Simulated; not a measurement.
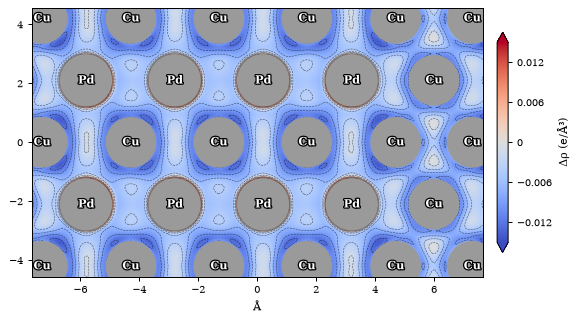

Cu₃Pd₂: difference of two self-consistent densities at the same geometry, ρ(r2SCAN) − ρ(LDA), on the (110) plane of the conventional cell. Grey discs cover the cores, where the PAW densities can't be compared. Cores are masked to 0.9 Å (Cu) and 0.9 Å (Pd).

Space group P4/mmm. The cell comes from a database of computed structures, not from a measurement.

Both runs: unnamed code, scalar-relativistic, plane waves and PAW, same cutoff, k-points and PAW files (made with PBE).

> How does the change of level move the electrons?

Against LDA, and outside the masked cores, the largest gain lies at the edge of the masked core of Pd, and the largest loss, 0.014 e/Å³, lies 1.0 Å from a copper nucleus and 1.6 Å from a palladium one. Bader charges are Cu +0.07 to +0.21 and Pd −0.23 e with LDA and Cu +0.08 to +0.26 and Pd −0.28 e with r2SCAN. Among metals such charges hang on how the charge between the atoms is shared out. At this volume the pressure is −9 GPa with LDA and 0 GPa with r2SCAN.

Run times: 4 min (r2SCAN) and 2.6 min (base cell), on 2 threads of Arm Neoverse N1 (shared host).
